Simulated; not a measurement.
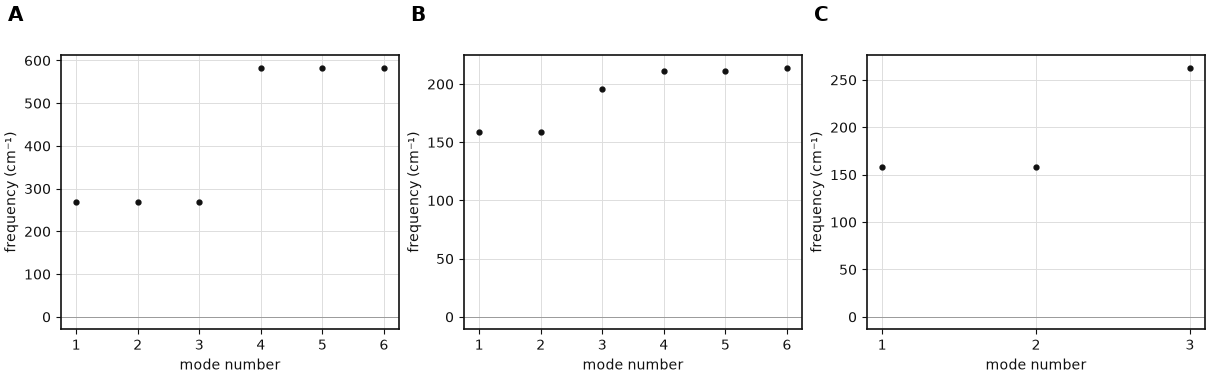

Each panel shows the zone-centre optical phonon frequencies (the three acoustic modes are left out) for one of these solids: PtSe₂, P-3m1 (No. 164), 20.3 Å³/atom; Rh, P6_3/mmc (No. 194), 13.3 Å³/atom; ZrO₂, Fm-3m (No. 225), 10.6 Å³/atom.

Method: harmonic phonon frequencies at the zone centre with atoms at rest in the given cell, without the long-range term of polar modes, the three translations left out, imaginary frequencies are negative; plane waves with PAW datasets, Γ-centred k mesh. Level: PBEsol, no spin polarisation.

Q: Which panel belongs to which solid?

A: A is ZrO₂ (modes from 268.8 to 583.2 cm⁻¹); B is PtSe₂ (modes from 159.1 to 214.1 cm⁻¹); C is Rh (modes from 157.6 to 262.9 cm⁻¹).

For PtSe₂, limits of the calculation: metal sensitive to the k mesh.

For Rh, limits of the calculation: metal sensitive to the k mesh.

Timing: 3 timed runs behind this (PBEsol phonon) took 9.6 s to 1.8 min of wall time each, on one thread of AMD EPYC 9R45 (Zen 5). The hosts were shared, so the times are rough. The program was a development build.
